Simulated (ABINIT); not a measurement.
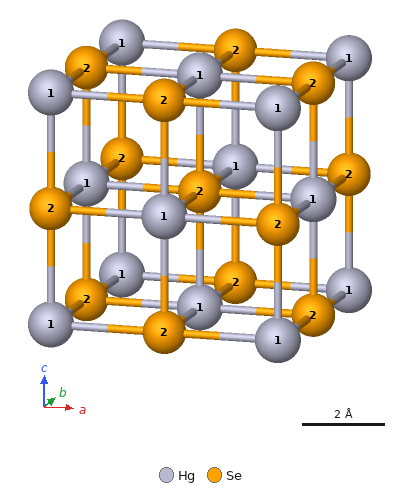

*The structure as given in the input (ball-and-stick view of the cell 4 times as large as that of the calculation, set on its symmetry axes, seen slightly off an axis; atoms are numbered from 1 in the order of the input).*

## Geometry relaxation of HgSe (part 1 of 2)

The run: geometry relaxation of HgSe (Fm-3m, 2 atoms in the cell). Method and program: Kohn-Sham DFT of a periodic cell, PBE, JTH PAW PBE v2.0, no spin polarisation (ABINIT 10.8.3).

The structure derives from a Materials Project entry.

### Input file
```
# Pseudopotentials
pp_dirpath "./"
pseudos "Hg.GGA_PBE-JTH.xml, Se.GGA_PBE-JTH.xml"

# Structure
acell 3*1.0
rprim
     0.0000000000     5.4889211783     5.4889211783
     5.4889211783     0.0000000000     5.4889211783
     5.4889211783     5.4889211783     0.0000000000
ntypat 2
znucl 80 34
natom 2
typat 1 2
chkprim 0
chksymtnons 0
tolsym 1.0e-6
xred
            0.0            0.0            0.0
            1/2            1/2            1/2

# Plane-wave basis
ecut 19.0
pawecutdg 38.0
pawxcdev 0
ecutsm 0.5

# k points
kptopt 1
ngkpt 6 6 6
nshiftk 1
shiftk 0.0 0.0 0.0

# Exchange and correlation
ixc 11

# Bands and occupations
nband 13
occopt 3
tsmear 0.00183747

# SCF cycle
nstep 80
tolvrs 1.0e-10

# Output
iomode 3
prteig 0
prtebands 0
prtwf 0
prtden 0

# Relaxation
ionmov 2
optcell 2
ntime 50
tolmxf 2.0e-5
dilatmx 1.08
```

Launched with:
```bash
abinit run.abi > log 2>&1
```

### Log
```
.Version 10.8.3 of ABINIT
 Symmetries : space group Fm -3 m (#225); Bravais cF (face-center cubic)
================================================================================
 Values of the parameters that define the memory need of the present run
     intxc =       0    ionmov =       2      iscf =      17    lmnmax =      18
     lnmax =       6     mgfft =      36  mpssoang =       3    mqgrid =    3001
     natom =       2  nloc_mem =       2    nspden =       1   nspinor =       1
    nsppol =       1      nsym =      48    n1xccc =       1    ntypat =       2
    occopt =       3   xclevel =       2
       mpw =        1657          nfft =       46656          nkpt =          16
 PAW method is used; the additional fine FFT grid is defined by:
   mgfftf=        48    nfftf =    110592
================================================================================
================================================================================

--------------------------------------------------------------------------------
------------- Echo of variables that govern the present computation ------------
--------------------------------------------------------------------------------
 -outvars: echo values of preprocessed input variables --------
            acell      1.0000000000E+00  1.0000000000E+00  1.0000000000E+00 Bohr
              amu      2.00590000E+02  7.89600000E+01
          chkprim           0
      chksymtnons           0
          dilatmx      1.08000000E+00
             ecut      1.90000000E+01 Hartree
           ecutsm      5.00000000E-01 Hartree
           ionmov           2
              ixc          11
         kptrlatt        6    0    0      0    6    0      0    0    6
          kptrlen      4.65750406E+01
            natom           2
            nband          13
            ngfft          36      36      36
          ngfftdg          48      48      48
             nkpt          16
            nstep          80
             nsym          48
            ntime          50
           ntypat           2
           occopt           3
          optcell           2
        pawecutdg      3.80000000E+01 Hartree
         pawxcdev           0
           prtden           0
        prtebands           0
           prteig           0
            prtwf           0
            rprim      0.0000000000E+00  5.4889211783E+00  5.4889211783E+00
                       5.4889211783E+00  0.0000000000E+00  5.4889211783E+00
                       5.4889211783E+00  5.4889211783E+00  0.0000000000E+00
          spgroup         225
           tolmxf      2.00000000E-05
           tolsym      1.00000000E-06
           tolvrs      1.00000000E-10
           tsmear      1.83747000E-03 Hartree
            typat      1  2
           useylm           1
           xangst      0.0000000000E+00  0.0000000000E+00  0.0000000000E+00
                       2.9046119980E+00  2.9046119980E+00  2.9046119980E+00
            xcart      0.0000000000E+00  0.0000000000E+00  0.0000000000E+00
                       5.4889211783E+00  5.4889211783E+00  5.4889211783E+00
             xred      0.0000000000E+00  0.0000000000E+00  0.0000000000E+00
                       5.0000000000E-01  5.0000000000E-01  5.0000000000E-01
            znucl       80.00000   34.00000

================================================================================

 chkinp: Checking input parameters for consistency.

================================================================================
== DATASET  1 ==================================================================

--- !DatasetInfo
iteration_state: {dtset: 1, }
dimensions: {natom: 2, nkpt: 16, mband: 13, nsppol: 1, nspinor: 1, nspden: 1, mpw: 1657, }
cutoff_energies: {ecut:  19.0, pawecutdg:  38.0, }
electrons: {nelect:   1.80000000E+01, charge:   0.00000000E+00, occopt:   3.00000000E+00, tsmear:   1.83747000E-03, }
meta: {optdriver: 0, ionmov: 2, optcell: 2, iscf: 17, paral_kgb: 0, }
...

 Exchange-correlation functional for the present dataset will be:
  GGA: Perdew-Burke-Ernzerhof functional - ixc=11
  J.P.Perdew, K.Burke, M.Ernzerhof, PRL 77, 3865 (1996)

 Real(R)+Recip(G) space primitive vectors, cartesian coordinates (Bohr,Bohr^-1):
 R(1)=  0.0000000  5.4889212  5.4889212  G(1)= -0.0910926  0.0910926  0.0910926
 R(2)=  5.4889212  0.0000000  5.4889212  G(2)=  0.0910926 -0.0910926  0.0910926
 R(3)=  5.4889212  5.4889212  0.0000000  G(3)=  0.0910926  0.0910926 -0.0910926
 Unit cell volume ucvol=  3.3074324E+02 bohr^3
 Angles (23,13,12)=  6.00000000E+01  6.00000000E+01  6.00000000E+01 degrees

 Coarse grid specifications (used for wave-functions):

 getcut: wavevector=  0.0000  0.0000  0.0000  ngfft=  36  36  36
         ecut(hartree)=     22.162   => boxcut(ratio)=   2.18844

 Fine grid specifications (used for densities):

 getcut: wavevector=  0.0000  0.0000  0.0000  ngfft=  48  48  48
         ecut(hartree)=     44.323   => boxcut(ratio)=   2.06328

--- Pseudopotential description ------------------------------------------------
- pspini: atom type   1  psp file is ./Hg.GGA_PBE-JTH.xml
 Pseudopotential format is: paw10
 basis_size (lnmax)=  6 (lmn_size= 18), orbitals=   0   0   1   1   2   2
 Spheres core radius: rc_sph= 2.40020299
 Shapefunction is SIN type: shapef(r)=[sin(pi*r/rshp)/(pi*r/rshp)]**2
 Radius for shape functions =  2.25617906
 Compensation charge density is not taken into account in XC energy/potential

- pspini: atom type   2  psp file is ./Se.GGA_PBE-JTH.xml
 Pseudopotential format is: paw10
 basis_size (lnmax)=  4 (lmn_size=  8), orbitals=   0   0   1   1
 Spheres core radius: rc_sph= 2.21132333
 Shapefunction is BESSEL type: shapef(r,l)=aa(1,l)*jl(q(1,l)*r)+aa(2,l)*jl(q(2,l)*r)
 Radius for shape functions =  2.00656599
 Compensation charge density is not taken into account in XC energy/potential

   1.33141047E+03                                ecore*ucvol(ha*bohr**3)
--------------------------------------------------------------------------------

================================================================================

=== [ionmov= 2] Broyden-Fletcher-Goldfarb-Shanno method (forces)
================================================================================

--- Iteration: ( 1/50) Internal Cycle: (1/1)
--------------------------------------------------------------------------------

---SELF-CONSISTENT-FIELD CONVERGENCE--------------------------------------------

--- !BeginCycle
iteration_state: {dtset: 1, itime: 1, icycle: 1, }
solver: {iscf: 17, nstep: 80, nline: 4, wfoptalg: 10, }
tolerances: {tolvrs: 1.00E-10, }
...

     iter   Etot(hartree)      deltaE(h)  residm     nres2
 ETOT  1  -51.684198258798    -5.168E+01 1.084E-01 9.768E+00
 ETOT  2  -51.849501131809    -1.653E-01 3.054E-03 1.274E+01
 ETOT  3  -51.808186150799     4.131E-02 1.331E-03 4.079E+00
 ETOT  4  -51.800057580587     8.129E-03 1.009E-03 5.391E-02
 ETOT  5  -51.802697531959    -2.640E-03 5.069E-04 3.658E-01
 ETOT  6  -51.802170931560     5.266E-04 5.116E-04 1.729E-01
 ETOT  7  -51.801987135477     1.838E-04 2.862E-04 5.324E-02
 ETOT  8  -51.802009852988    -2.272E-05 2.760E-04 5.104E-02
 ETOT  9  -51.801928751649     8.110E-05 1.449E-04 1.093E-02
 ETOT 10  -51.801930406628    -1.655E-06 1.080E-04 7.002E-04
 ETOT 11  -51.801933103763    -2.697E-06 6.223E-05 4.317E-05
 ETOT 12  -51.801933919505    -8.157E-07 4.095E-05 1.717E-04
 ETOT 13  -51.801933591399     3.281E-07 2.724E-05 1.811E-05
 ETOT 14  -51.801933602555    -1.116E-08 1.623E-05 3.535E-06
 ETOT 15  -51.801933609006    -6.451E-09 1.150E-05 1.241E-06
 ETOT 16  -51.801933607560     1.446E-09 6.519E-06 7.838E-08
 ETOT 17  -51.801933608347    -7.867E-10 4.773E-06 8.125E-08
 ETOT 18  -51.801933608587    -2.400E-10 2.628E-06 1.580E-07
 ETOT 19  -51.801933608402     1.846E-10 1.963E-06 5.237E-08
 ETOT 20  -51.801933608390     1.169E-11 1.062E-06 4.404E-08
 ETOT 21  -51.801933608316     7.461E-11 8.036E-07 2.089E-09
 ETOT 22  -51.801933608329    -1.289E-11 4.297E-07 2.924E-09
 ETOT 23  -51.801933608327     1.961E-12 3.280E-07 1.332E-09
 ETOT 24  -51.801933608325     1.585E-12 1.739E-07 5.051E-11

 At SCF step   24       nres2   =  5.05E-11 < tolvrs=  1.00E-10 =>converged.

 Cartesian components of stress tensor (hartree/bohr^3)
  sigma(1 1)=  1.70687246E-05  sigma(3 2)=  0.00000000E+00
  sigma(2 2)=  1.70687246E-05  sigma(3 1)=  0.00000000E+00
  sigma(3 3)=  1.70687246E-05  sigma(2 1)=  0.00000000E+00

--- !ResultsGS
iteration_state: {dtset: 1, itime: 1, icycle: 1, }
comment   : Summary of ground state results
lattice_vectors:
- [  0.0000000,   5.4889212,   5.4889212, ]
- [  5.4889212,   0.0000000,   5.4889212, ]
- [  5.4889212,   5.4889212,   0.0000000, ]
lattice_lengths: [   7.76251,    7.76251,    7.76251, ]
lattice_angles: [ 60.000,  60.000,  60.000, ] # degrees, (23, 13, 12)
lattice_volume:   3.3074324E+02
convergence: {deltae:  1.585E-12, res2:  5.051E-11, residm:  1.739E-07, diffor: null, }
etotal    :  -5.18019336E+01
entropy   :   0.00000000E+00
fermie    :   7.41544546E-02
cartesian_stress_tensor: # hartree/bohr^3
- [  1.70687246E-05,   0.00000000E+00,   0.00000000E+00, ]
- [  0.00000000E+00,   1.70687246E-05,   0.00000000E+00, ]
- [  0.00000000E+00,   0.00000000E+00,   1.70687246E-05, ]
pressure_GPa:  -5.0218E-01
xred      :
- [  0.0000E+00,   0.0000E+00,   0.0000E+00, Hg]
- [  5.0000E-01,   5.0000E-01,   5.0000E-01, Se]
cartesian_forces: # hartree/bohr
- [ -0.00000000E+00,  -0.00000000E+00,  -0.00000000E+00, ]
- [ -0.00000000E+00,  -0.00000000E+00,  -0.00000000E+00, ]
force_length_stats: {min:   0.00000000E+00, max:   0.00000000E+00, mean:   0.00000000E+00, }
...

 Integrated electronic density in atomic spheres:
 ------------------------------------------------
 Atom  Sphere_radius  Integrated_density
    1        2.40020          9.89404837
    2        2.21132          3.80271146

---OUTPUT-----------------------------------------------------------------------

 Cartesian coordinates (xcart) [bohr]
  0.00000000000000E+00  0.00000000000000E+00  0.00000000000000E+00
  5.48892117830000E+00  5.48892117830000E+00  5.48892117830000E+00
 Reduced coordinates (xred)
  0.00000000000000E+00  0.00000000000000E+00  0.00000000000000E+00
  5.00000000000000E-01  5.00000000000000E-01  5.00000000000000E-01
 Cartesian forces (fcart) [Ha/bohr]; max,rms= 0.00000E+00 0.00000E+00 (free atoms)
 -0.00000000000000E+00 -0.00000000000000E+00 -0.00000000000000E+00
 -0.00000000000000E+00 -0.00000000000000E+00 -0.00000000000000E+00
 Gradient of E wrt nuclear positions in reduced coordinates (gred)
  0.00000000000000E+00  0.00000000000000E+00  0.00000000000000E+00
  0.00000000000000E+00  0.00000000000000E+00  0.00000000000000E+00
 Scale of Primitive Cell (acell) [bohr]
  1.00000000000000E+00  1.00000000000000E+00  1.00000000000000E+00
 Real space primitive translations (rprimd) [bohr]
  0.00000000000000E+00  5.48892117830000E+00  5.48892117830000E+00
  5.48892117830000E+00  0.00000000000000E+00  5.48892117830000E+00
  5.48892117830000E+00  5.48892117830000E+00  0.00000000000000E+00
 Unitary Cell Volume (ucvol) [Bohr^3]=  3.30743241571393E+02
 Angles (23,13,12)= [degrees]
  6.00000000000000E+01  6.00000000000000E+01  6.00000000000000E+01
 Lengths [Bohr]
  7.76250677314877E+00  7.76250677314877E+00  7.76250677314877E+00
 Stress tensor in cartesian coordinates (strten) [Ha/bohr^3]
  1.70687245888146E-05  0.00000000000000E+00  0.00000000000000E+00
  0.00000000000000E+00  1.70687245888181E-05  0.00000000000000E+00
  0.00000000000000E+00  0.00000000000000E+00  1.70687245888129E-05
 Total energy (etotal) [Ha]= -5.18019336083251E+01

--- Iteration: ( 2/50) Internal Cycle: (1/1)
--------------------------------------------------------------------------------

---SELF-CONSISTENT-FIELD CONVERGENCE--------------------------------------------

--- !BeginCycle
iteration_state: {dtset: 1, itime: 2, icycle: 1, }
solver: {iscf: 17, nstep: 80, nline: 4, wfoptalg: 10, }
tolerances: {tolvrs: 1.00E-10, }
...

     iter   Etot(hartree)      deltaE(h)  residm     nres2
 ETOT  1  -51.801951201178    -5.180E+01 1.141E-04 2.982E-03
 ETOT  2  -51.801942951377     8.250E-06 2.717E-07 3.217E-04
 ETOT  3  -51.801941371680     1.580E-06 1.325E-07 3.699E-05
 ETOT  4  -51.801941516406    -1.447E-07 2.720E-08 2.328E-05
 ETOT  5  -51.801941535491    -1.909E-08 8.334E-09 3.103E-06
 ETOT  6  -51.801941563126    -2.763E-08 1.134E-09 6.731E-07
 ETOT  7  -51.801941566956    -3.831E-09 4.904E-10 4.865E-07
 ETOT  8  -51.801941566527     4.293E-10 3.200E-10 9.045E-09
 ETOT  9  -51.801941566762    -2.349E-10 4.687E-11 2.601E-08
 ETOT 10  -51.801941566722     4.054E-11 1.490E-10 3.917E-09
 ETOT 11  -51.801941566718     3.510E-12 1.542E-11 7.550E-10
 ETOT 12  -51.801941566721    -2.686E-12 1.121E-11 5.619E-10
 ETOT 13  -51.801941566720     1.215E-12 4.128E-12 3.961E-11

 At SCF step   13       nres2   =  3.96E-11 < tolvrs=  1.00E-10 =>converged.

 Cartesian components of stress tensor (hartree/bohr^3)
  sigma(1 1)=  1.42709767E-05  sigma(3 2)=  0.00000000E+00
  sigma(2 2)=  1.42709767E-05  sigma(3 1)=  0.00000000E+00
  sigma(3 3)=  1.42709767E-05  sigma(2 1)=  0.00000000E+00

--- !ResultsGS
iteration_state: {dtset: 1, itime: 2, icycle: 1, }
comment   : Summary of ground state results
lattice_vectors:
- [  0.0000000,   5.4861105,   5.4861105, ]
- [  5.4861105,   0.0000000,   5.4861105, ]
- [  5.4861105,   5.4861105,   0.0000000, ]
lattice_lengths: [   7.75853,    7.75853,    7.75853, ]
lattice_angles: [ 60.000,  60.000,  60.000, ] # degrees, (23, 13, 12)
lattice_volume:   3.3023542E+02
convergence: {deltae:  1.215E-12, res2:  3.961E-11, residm:  4.128E-12, diffor: null, }
etotal    :  -5.18019416E+01
entropy   :   0.00000000E+00
fermie    :   7.46810732E-02
cartesian_stress_tensor: # hartree/bohr^3
- [  1.42709767E-05,   0.00000000E+00,   0.00000000E+00, ]
- [  0.00000000E+00,   1.42709767E-05,   0.00000000E+00, ]
- [  0.00000000E+00,   0.00000000E+00,   1.42709767E-05, ]
pressure_GPa:  -4.1987E-01
xred      :
- [  0.0000E+00,   0.0000E+00,   0.0000E+00, Hg]
- [  5.0000E-01,   5.0000E-01,   5.0000E-01, Se]
cartesian_forces: # hartree/bohr
- [ -0.00000000E+00,  -0.00000000E+00,  -0.00000000E+00, ]
- [ -0.00000000E+00,  -0.00000000E+00,  -0.00000000E+00, ]
force_length_stats: {min:   0.00000000E+00, max:   0.00000000E+00, mean:   0.00000000E+00, }
...

 Integrated electronic density in atomic spheres:
 ------------------------------------------------
 Atom  Sphere_radius  Integrated_density
    1        2.40020          9.89143233
    2        2.21132          3.84894874

---OUTPUT-----------------------------------------------------------------------
```

Time and hardware: the PBE cell relaxation behind this (2 atoms in its input) needed 65 s of wall time on one thread of Intel Xeon Platinum 8488C (Sapphire Rapids). The host was shared with other jobs.
